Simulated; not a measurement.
The calculation's input:

```
crystal:
  lattice:
    - [9.3830948359, 0.0, 0.0]
    - [0.0, 6.634849987, 0.0]
    - [0.0, 0.0, 23.3643474179]
  atoms:
    - { symbol: In, position: [0.25, 0.5, 0.3424020306] }
    - { symbol: In, position: [0.75, 0.5, 0.3424020306] }
    - { symbol: Sb, position: [0.5, 0.25, 0.3424020306] }
    - { symbol: Sb, position: [0.0, 0.25, 0.3424020306] }
    - { symbol: In, position: [0.4977145345, 0.079566926, 0.4563129712] }
    - { symbol: In, position: [-0.0006637197, 0.0562537197, 0.4518690512] }
    - { symbol: Sb, position: [0.7453540231, 0.8148832383, 0.4332126083] }
    - { symbol: Sb, position: [0.2527544248, 0.8191125641, 0.4301579563] }
    - { symbol: In, position: [0.736601582, 0.4940713662, 0.5168323459] }
    - { symbol: In, position: [0.2466998716, 0.5289345579, 0.5223797623] }
    - { symbol: Sb, position: [-0.0009516491, 0.294765435, 0.5523714003] }
    - { symbol: Sb, position: [0.4907806743, 0.3025198803, 0.562845872] }
basis:
  ecutwfc: 420
kpoints:
  mp_grid: { grid: [2, 3, 1] }
hamiltonian:
  xc: pbe
scf:
  occupations: { method: gaussian, width: 0.1 }
output:
  forces: true
  eigenvalues: true
  write_density: true
  volumetric_format: npy
efield:
  axis: 3
  dipole_correction: true
  ramp_width: 0.04
```

Launched as:

```sh
dft run input.yaml --threads 4 --pin off --max-ram 10240MiB --backend cpu --events-out ev --progress --plain --runs-dir out
```

Not relaxed (largest force component 0.9 eV/Å).

All numbers below come from DFT PBE, scalar-relativistic, plane waves, PAW.

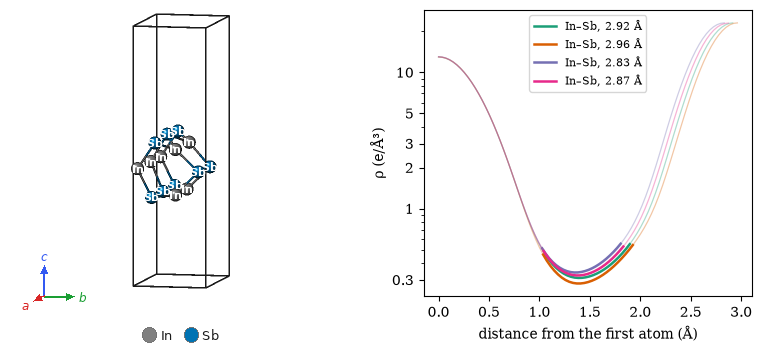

InSb (slab). Valence electron density along straight lines between neighbouring atoms. Thin, pale parts lie inside the atomic spheres. The structure is drawn too.

In a PAW calculation such maps are meaningful between the atoms, not at the nuclei.

Q: Compare the contacts.

A: In–Sb (2.92 Å): ρ at the midpoint is about 0.31 e/Å³.
In–Sb (2.96 Å): ρ at the midpoint is about 0.29 e/Å³.
In–Sb (2.83 Å): the density is about 0.34 e/Å³ at the midpoint.
In–Sb (2.87 Å): the density is about 0.33 e/Å³ at the midpoint.

Timing: the PBE single point behind this (12 atoms in its input) took 7.8 s on 4 threads of Intel Xeon 6975P-C (Granite Rapids), with a peak memory of 2.5 GiB. The host was shared with other jobs. The program was a development build.
